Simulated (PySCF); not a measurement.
**SnTe: G0W0 calculation**

SnTe (Fm-3m, 2 atoms in the cell), computed with Kohn-Sham DFT of a periodic cell in Gaussian orbitals, PBE, DZVP-MOLOPT-HYB/GTH-HYB (UZH), G0W0, no spin polarisation (PySCF 2.14.0).

The structure derives from an entry of the Crystallography Open Database.

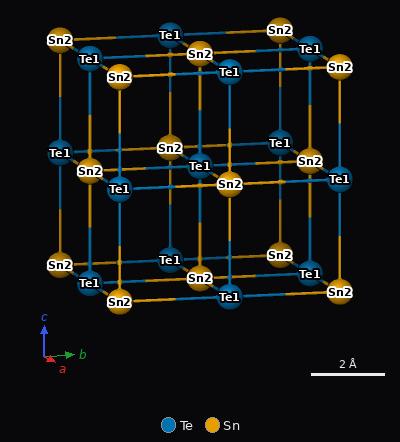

The structure (ball-and-stick view of the cell 4 times as large as that of the calculation, set on its symmetry axes, seen slightly off an axis; atoms are numbered from 1 in the order of the input). An atom can appear more than once, as a periodic image.

**Input**
```python
import json
import numpy as np
from pyscf.pbc import gto, scf, dft, df

cell = gto.Cell()
cell.a = '''
  0.0000000000    3.1508500000    3.1508500000
  3.1508500000    0.0000000000    3.1508500000
  3.1508500000    3.1508500000    0.0000000000'''
cell.atom = '''
Te   3.1508500000    3.1508500000    3.1508500000
Sn   0.0000000000    0.0000000000    0.0000000000'''
cell.unit = 'A'
cell.basis = {'Sn': 'DZVP-MOLOPT-HYB-GTH-q4', 'Te': 'DZVP-MOLOPT-HYB-GTH-q6'}
cell.pseudo = {'Sn': 'GTH-HYB-q4', 'Te': 'GTH-HYB-q6'}
cell.ke_cutoff = 50  # hartree
cell.exp_to_discard = 0.02
cell.precision = 1e-08
cell.max_memory = 5880  # MB
cell.verbose = 4
cell.build()

res = {}
kpts = cell.make_kpts([2, 2, 2])
mf = dft.KRKS(cell, kpts, xc='pbe')
mf = mf.density_fit()
mf.with_df._cderi_to_save = 'cderi.h5'
mf.with_df.build(j_only=False)
mf.grids = dft.gen_grid.UniformGrids(cell)
mf.conv_tol = 1e-08
mf.max_cycle = 60

mf.kernel()
res.update(converged=bool(mf.converged), e_tot=mf.e_tot, nelec=cell.nelectron, nao=cell.nao, mesh=list(map(int, cell.mesh)), a=cell.lattice_vectors().tolist(), coords=cell.atom_coords().tolist(),
           mo_energy=[np.real(x).tolist() for x in mf.mo_energy], mo_occ=[np.real(x).tolist() for x in mf.mo_occ])
import h5py
print('fit functions by k pair:', sorted({v['0'].shape[0] for v in h5py.File(mf.with_df._cderi)['j3c'].values()}))
res.update(kpts=cell.get_scaled_kpts(kpts).tolist())
res['parts'] = {k: float(np.real(v)) for k, v in mf.scf_summary.items() if np.isscalar(v)}
json.dump(res, open('results.json', 'w'))
if not mf.converged:
    raise SystemExit('SCF not converged')

print('levels (eV)')
for i, kp in enumerate(res['kpts'][:40]):
    print('k %7.4f %7.4f %7.4f  ' % tuple(kp), ' '.join('%.3f' % (x * 27.211386) for x in res['mo_energy'][i][:10]))

# Mulliken populations
dm, s = np.asarray(mf.make_rdm1()), np.asarray(mf.get_ovlp())
sites = cell.aoslice_by_atom()[:, 2:]
tot = np.einsum('kij,kji->i', dm, s).real / len(kpts)
res['mulliken'] = [cell.atom_charge(i) - tot[a0:a1].sum() for i, (a0, a1) in enumerate(sites)]
print('Mulliken charges', np.round(res['mulliken'], 5))

from pyscf.pbc.gw.krgw_ac import KRGWAC
gw = KRGWAC(mf)
gw.fc = True
orbs = list(range(2, 8))
gw.kernel(orbs=orbs)
res['orbs'] = orbs
res['qp'] = np.asarray(gw.mo_energy).real.tolist()
res['done'] = True
json.dump(res, open('results.json', 'w'))
```

Command:
```bash
OMP_NUM_THREADS=4 python -u run.py > log
```

**What the program printed**
```
Discarded 0 diffused primitive functions, 0 contracted functions

PySCF version 2.14.0

[INPUT] verbose = 4
[INPUT] num. atoms = 2
[INPUT] num. electrons = 10
[INPUT] charge = 0
[INPUT] spin (= nelec alpha-beta = 2S) = 0
[INPUT] symmetry False subgroup None
[INPUT] Mole.unit = A
[INPUT] Symbol           X                Y                Z      unit          X                Y                Z       unit  Magmom
[INPUT]  1 Te     3.150850000000   3.150850000000   3.150850000000 AA    5.954243559586   5.954243559586   5.954243559586 Bohr   0.0
[INPUT]  2 Sn     0.000000000000   0.000000000000   0.000000000000 AA    0.000000000000   0.000000000000   0.000000000000 Bohr   0.0

nuclear repulsion = -12.2064206568507
number of shells = 6
number of NR pGTOs = 72
number of NR cGTOs = 26
basis = {'Sn': 'DZVP-MOLOPT-HYB-GTH-q4', 'Te': 'DZVP-MOLOPT-HYB-GTH-q6'}
ecp = {}
lattice vectors  a1 [0.000000000, 5.954243560, 5.954243560]
                 a2 [5.954243560, 0.000000000, 5.954243560]
                 a3 [5.954243560, 5.954243560, 0.000000000]
dimension = 3
low_dim_ft_type = None
Cell volume = 422.192
exp_to_discard = 0.02
rcut = 31.876220693221004 (nimgs = [5 5 5])
precision = 1e-08
pseudo = {'Sn': 'GTH-HYB-q4', 'Te': 'GTH-HYB-q6'}
ke_cutoff = 50
    = [29 29 29] mesh (24389 PWs)

******** <class 'pyscf.pbc.df.df.GDF'> ********
auxbasis = None
exp_to_discard = 0.02
len(kpts) = 8
ETB for Te: l = 0, exps = 0.18906019283696 * 2^n , n = 0..4
ETB for Te: l = 1, exps = 0.18906019283696 * 2^n , n = 0..4
ETB for Te: l = 2, exps = 0.18906019283696 * 2^n , n = 0..4
ETB for Te: l = 3, exps = 0.18906019283696 * 2^n , n = 0..4
ETB for Te: l = 4, exps = 0.18906019283696 * 2^n , n = 0..4
ETB for Sn: l = 0, exps = 0.11322098718468 * 2^n , n = 0..3
ETB for Sn: l = 1, exps = 0.11322098718468 * 2^n , n = 0..3
ETB for Sn: l = 2, exps = 0.11322098718468 * 2^n , n = 0..3
ETB for Sn: l = 3, exps = 0.11322098718468 * 2^n , n = 0..3
ETB for Sn: l = 4, exps = 0.11322098718468 * 2^n , n = 0..3

WARN: Even tempered Gaussians are generated as DF auxbasis for  Te Sn

Drop 0 primitive fitting functions
make aux basis, num shells = 45, num cGTOs = 225
auxcell.rcut 18.186879837143387

******** <class 'pyscf.pbc.df.rsdf_builder._RSGDFBuilder'> ********
mesh = [11 11 11] (1331 PWs)
ke_cutoff = 6.959636592665545
omega = 0.32299916736550277
exclude_d_aux = True
exclude_dd_block = True
j2c_eig_always = False
has_long_range = True

******** <class 'pyscf.pbc.dft.krks.KRKS'> ********
method = KRKS
initial guess = minao
damping factor = 0
level_shift factor = 0
DIIS = <class 'pyscf.scf.diis.CDIIS'>
diis_start_cycle = 1
diis_space = 8
diis_damp = 0
SCF conv_tol = 1e-08
SCF conv_tol_grad = None
SCF max_cycles = 60
direct_scf = True
direct_scf_tol = 1e-13

******** PBC SCF flags ********
N kpts = 8
Exchange divergence treatment (exxdiv) = ewald
    madelung (= occupied orbital energy shift) = 0.19250396915375467
    Total energy shift due to Ewald probe charge = -1/2 * Nelec*madelung = -0.962519845769
DF object = <pyscf.pbc.df.df.GDF object>
XC functionals = pbe
small_rho_cutoff = 0
Uniform grid, mesh = [29 29 29]
Set gradient conv threshold to 0.0001

******** <class 'pyscf.pbc.df.rsdf_builder._RSNucBuilder'> ********
mesh = [13 13 13] (2197 PWs)
ke_cutoff = 10.021876693438383
omega = 0.40149337813220065
exclude_d_aux = False
exclude_dd_block = True
j2c_eig_always = False
has_long_range = True
nelec by numeric integration = 9.999999999999787
init E= -7.75237884480841

WARN: HOMO 0.22576610594 == LUMO 0.225766105941

nelec by numeric integration = 9.99999999999989
cycle= 1 E= -11.549483741764  delta_E= -3.8  |g|= 1.16  |ddm|=  9.7
  HOMO = 0.23093712512  LUMO = 0.235273153672  gap/eV = 0.11799
nelec by numeric integration = 9.999999999999817
cycle= 2 E= -11.5296987565429  delta_E= 0.0198  |g|= 1.14  |ddm|= 12.6
  HOMO = 0.241295328659  LUMO = 0.242922121033  gap/eV = 0.04427
nelec by numeric integration = 9.99999999999987
cycle= 3 E= -11.6501217042005  delta_E= -0.12  |g|= 0.0722  |ddm|= 12.8
  HOMO = 0.233185785872  LUMO = 0.238485850482  gap/eV = 0.14422
nelec by numeric integration = 9.99999999999987
cycle= 4 E= -11.6502793026442  delta_E= -0.000158  |g|= 0.0596  |ddm|=  3.5
  HOMO = 0.231560968062  LUMO = 0.239815849229  gap/eV = 0.22463
nelec by numeric integration = 9.999999999999872
cycle= 5 E= -11.6510290787014  delta_E= -0.00075  |g|= 0.00826  |ddm|= 1.78
  HOMO = 0.231234610996  LUMO = 0.23977600676  gap/eV = 0.23242
nelec by numeric integration = 9.999999999999872
cycle= 6 E= -11.6510394607469  delta_E= -1.04e-05  |g|= 0.00449  |ddm|= 0.35
  HOMO = 0.231091531615  LUMO = 0.239872653408  gap/eV = 0.23895
nelec by numeric integration = 9.999999999999872
cycle= 7 E= -11.6510432583056  delta_E= -3.8e-06  |g|= 0.000777  |ddm|= 0.121
  HOMO = 0.231085643198  LUMO = 0.239875324487  gap/eV = 0.23918
nelec by numeric integration = 9.999999999999872
cycle= 8 E= -11.6510432829157  delta_E= -2.46e-08  |g|= 0.000614  |ddm|= 0.0171
  HOMO = 0.231080304707  LUMO = 0.239877072567  gap/eV = 0.23937
nelec by numeric integration = 9.999999999999872
cycle= 9 E= -11.6510433217544  delta_E= -3.88e-08  |g|= 2.17e-05  |ddm|= 0.00803
  HOMO = 0.231080049478  LUMO = 0.239877306674  gap/eV = 0.23939
nelec by numeric integration = 9.999999999999872
cycle= 10 E= -11.6510433218398  delta_E= -8.53e-11  |g|= 5.37e-06  |ddm|= 0.000758
  HOMO = 0.231079946281  LUMO = 0.239877184624  gap/eV = 0.23939
```

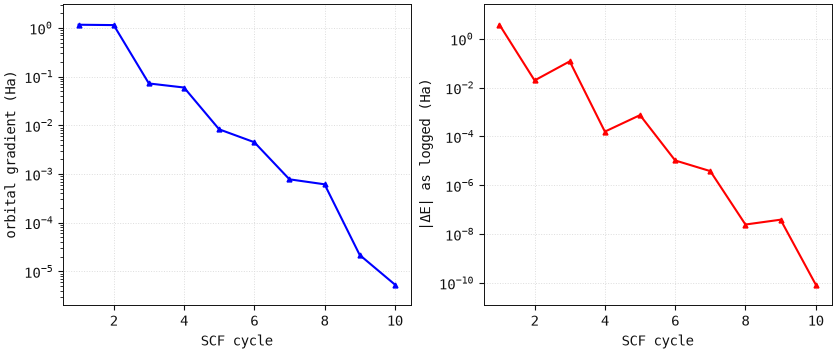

Convergence of the self-consistent field: orbital gradient and size of the energy change against the SCF cycle. The residual falls at every step.

```
nelec by numeric integration = 9.999999999999874
Extra cycle  E= -11.6510433218413  delta_E= -1.51e-12  |g|= 4.67e-06  |ddm|= 0.000278
converged SCF energy = -11.6510433218413
fit functions by k pair: [225]
levels (eV)
k  0.0000  0.0000  0.0000   -6.250 1.574 4.396 4.396 4.396 9.909 9.909 9.909 12.143 12.143
k -0.0000 -0.0000  0.5000   -4.863 -2.120 4.742 4.742 6.288 6.527 6.527 6.758 17.129 18.262
k  0.0000  0.5000 -0.0000   -4.863 -2.120 4.742 4.742 6.288 6.527 6.527 6.758 17.129 18.262
k  0.0000  0.5000  0.5000   -4.604 -0.331 0.769 2.683 2.683 9.379 11.449 11.449 12.755 15.688
k  0.5000  0.0000  0.0000   -4.863 -2.120 4.742 4.742 6.288 6.527 6.527 6.758 17.129 18.262
k  0.5000  0.0000  0.5000   -4.604 -0.331 0.769 2.683 2.683 9.379 11.449 11.449 12.755 15.688
k  0.5000  0.5000  0.0000   -4.604 -0.331 0.769 2.683 2.683 9.379 11.449 11.449 12.755 15.688
k  0.5000  0.5000  0.5000   -4.863 -2.120 4.742 4.742 6.288 6.527 6.527 6.758 17.129 18.262
Mulliken charges [ 0.20497 -0.20497]

******** <class 'pyscf.pbc.gw.krgw_ac.KRGWAC'> ********
method = KRGWAC
GW nocc = 5, nvir = 21, nkpts = 8
orbital list = [2, 3, 4, 5, 6, 7]
off-diagonal self-energy = False
GW density matrix = False
density-fitting for exchange = False
outcore for self-energy= False
finite size corrections = True
grids for finite size corrections = False
broadening parameter = 5.000e-03
number of grids = 100
analytic continuation method = pade
imaginary frequency cutoff = 5.0
Pade points = 18
Pade step ratio = 0.667
use perturbative linearized QP eqn = False
QPE max iter = 100
QPE tolerance = 1.0e-06

WARN: GW QP energies may not be sorted from min to max
```

**Results in brief**

```csv
quantity,value
outcome,converged
space group (tolerance 0.01 Å),Fm-3m (225)
electrons treated,10
free energy,−317.0410 eV
total energy,−317.0410 eV
quasiparticle gap,0.13 eV
Fermi energy,6.288 eV
gap on the k-point mesh,0.24 eV
hardware,"4 threads of Arm Neoverse V1, 24 GiB of memory available, shared host"
wall time,91 s (CPU time 3.3 min)
peak memory,0.42 GiB
```

**Remarks**

Further notes kept with the run: HOMO # == LUMO #. Notes on the run: Even tempered Gaussians are generated as DF auxbasis for  Te Sn; GW QP energies may not be sorted from min to max. Points of doubt noted for this run: coarse mesh; small mesh and basis. The mesh needn't hold the band edges, so the true gap of this method can differ. The k-point mesh may be coarse for a cell of this size, so the results may not be converged.
